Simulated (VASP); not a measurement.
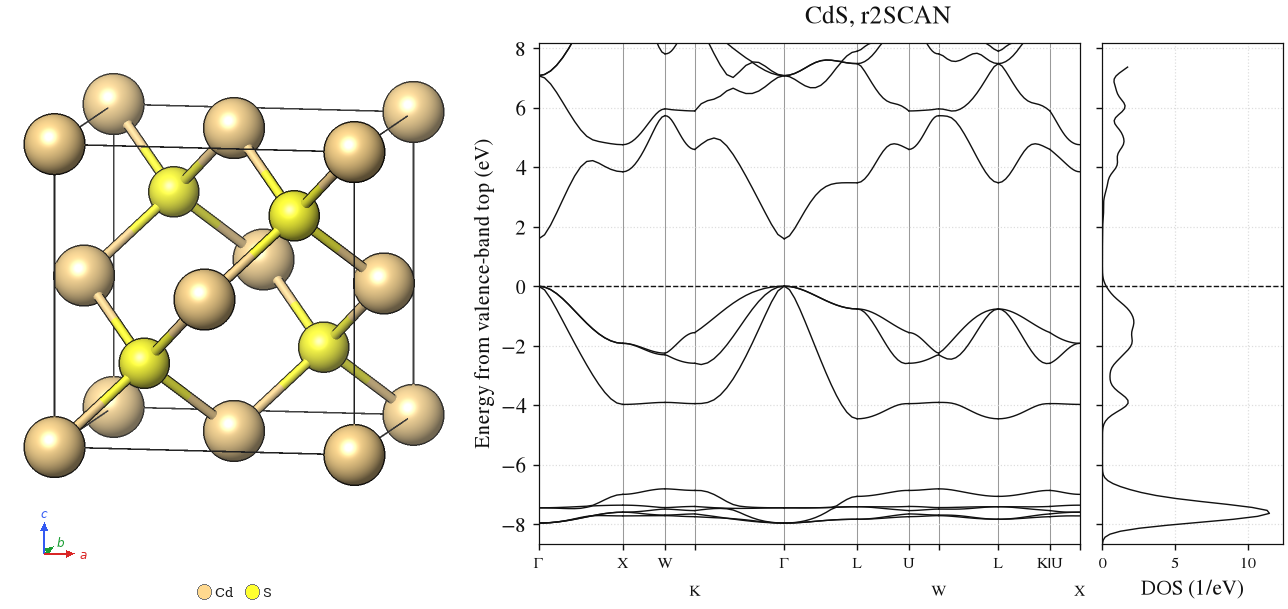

Band structure and density of states, beside the structure. Energies are counted from the top of the valence band. The DOS curve is built from the levels of the k mesh with Gaussians 0.55 eV wide, which also blur the band edges; ripples of that width can come from the mesh.

Input of the run:

INCAR:
```
PREC     = Accurate       # precision mode
ENCUT    = 520            # plane-wave cutoff, eV
EDIFF    = 1E-6           # SCF threshold, eV
ISMEAR   = 0              # smearing method
SIGMA    = 0.02           # smearing width, eV
LREAL    = F              # projectors in reciprocal space
LASPH    = T              # aspherical terms in the spheres
NELM     = 60             # most SCF steps
ALGO     = Normal         # electronic algorithm
ISIF     = 2              # what is computed and relaxed
LWAVE    = F              # write WAVECAR
LCHARG   = F              # write CHGCAR
METAGGA  = R2SCAN         # meta-GGA
LMIXTAU  = T            
NBANDS   = 16             # bands
```

KPOINTS:
```
Automatic mesh
0
Gamma
  8 8 8
```

POSCAR:
```
CdS
1.0
    0.0000000000      2.9178400000      2.9178400000
    2.9178400000      0.0000000000      2.9178400000
    2.9178400000      2.9178400000      0.0000000000
Cd S
1 1
Direct
    0.0000000000      0.0000000000      0.0000000000
    0.7500000000      0.7500000000      0.7500000000
```

KPOINTS_OPT:
```
path GXWKGLUWLK,UX
15
line-mode
reciprocal
 0.0000000000  0.0000000000  0.0000000000  G
 0.5000000000  0.0000000000  0.5000000000  X

 0.5000000000  0.0000000000  0.5000000000  X
 0.5000000000  0.2500000000  0.7500000000  W

 0.5000000000  0.2500000000  0.7500000000  W
 0.3750000000  0.3750000000  0.7500000000  K

 0.3750000000  0.3750000000  0.7500000000  K
 0.0000000000  0.0000000000  0.0000000000  G

 0.0000000000  0.0000000000  0.0000000000  G
 0.5000000000  0.5000000000  0.5000000000  L

 0.5000000000  0.5000000000  0.5000000000  L
 0.6250000000  0.2500000000  0.6250000000  U

 0.6250000000  0.2500000000  0.6250000000  U
 0.5000000000  0.2500000000  0.7500000000  W

 0.5000000000  0.2500000000  0.7500000000  W
 0.5000000000  0.5000000000  0.5000000000  L

 0.5000000000  0.5000000000  0.5000000000  L
 0.3750000000  0.3750000000  0.7500000000  K

 0.6250000000  0.2500000000  0.6250000000  U
 0.5000000000  0.0000000000  0.5000000000  X
```

System: zincblende CdS, space group F-43m, 2 atoms in the primitive cell.

VASP; r2SCAN, VASP PAW PBE potentials, release 64 (Cd, S), no spin polarisation, no spin-orbit coupling, 8×8×8 k mesh, 520 eV cutoff, Gaussian smearing of 0.02 eV.

What does the band structure say about the gap?

A semiconductor. The gap along this path is 1.59 eV and direct: both edges lie at Γ.

How much do the top valence band and the lowest conduction band disperse along the path?

The top valence band spans 2.3 eV and the lowest conduction band 4.1 eV.

What are the direct gaps at Γ, L and U?

The direct gaps are 1.59 eV at Γ, 4.24 eV at L and 6.16 eV at U.

The PAW data sets were made with another functional. LDA, GGA and most meta-GGA functionals understate gaps. The usual form of CdS is wurtzite, though both occur. The cell was derived from a database entry in an earlier step, so it needn't be the measured one.

Run time: the r2SCAN band structure behind this (2 atoms in its input) took 87 s of wall time on one MPI rank of Intel Xeon 6975P-C (Granite Rapids). The command was `mpirun -np 1 vasp_std > vasp.out`. The host was shared, so the time is rough.
